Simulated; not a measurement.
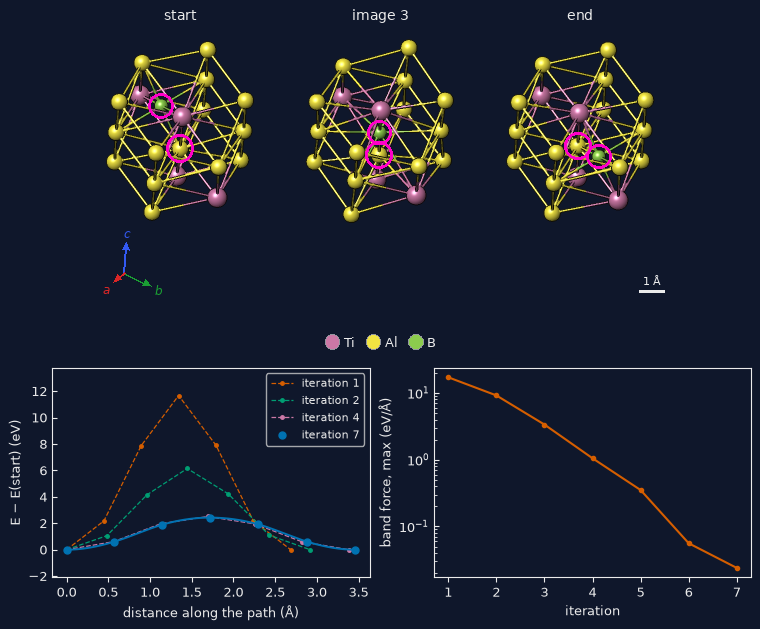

A nudged-elastic-band calculation for a defect cell of composition Ti5Al15B (21 atoms in the cell). Images are numbered from 0 (start) to 6 (end). The plot follows the band through its iterations. Style: ball-and-stick. Shown: the atoms within 4.4 Å of the middle of the path, slightly off an axis. The atoms that move most are ringed. Bonds to atoms that aren't drawn are left out.

Method: DFT PBE, scalar-relativistic, plane waves, PAW. Run with plane-wave cutoff 420 eV; k-point mesh 4 × 4 × 4; Gaussian smearing 0.1 eV; 5 movable images; climbing image.

**Did the band converge, and can the barrier be trusted?**

The run is converged, with reservations. The band converged in 7 iterations. The largest component of the band force went from 17 to 0.024 eV/Å. The climbing image converged on the top of the path. Its curvatures weren't checked. The first iteration put the highest image at 11.68 eV. The barrier is about 2.43 eV in both directions, with image 3 at the top; the ends have the same energy.

Limits of the set-up: the periodic images lie only 7.5 Å apart, so the values are limited by the cell's size.

Cost: the PBE path search behind this (21 atoms in its input) took 11 min of wall time on 4 threads of virtual AMD Turin (Zen 5), with a peak memory of 3.5 GiB. Launch command: `dft run input.yaml --threads 4 --pin off --max-ram 10240MiB --backend cpu --events-out ev --progress --plain --runs-dir out`. The host was shared, so the time is rough. The program was a development build.
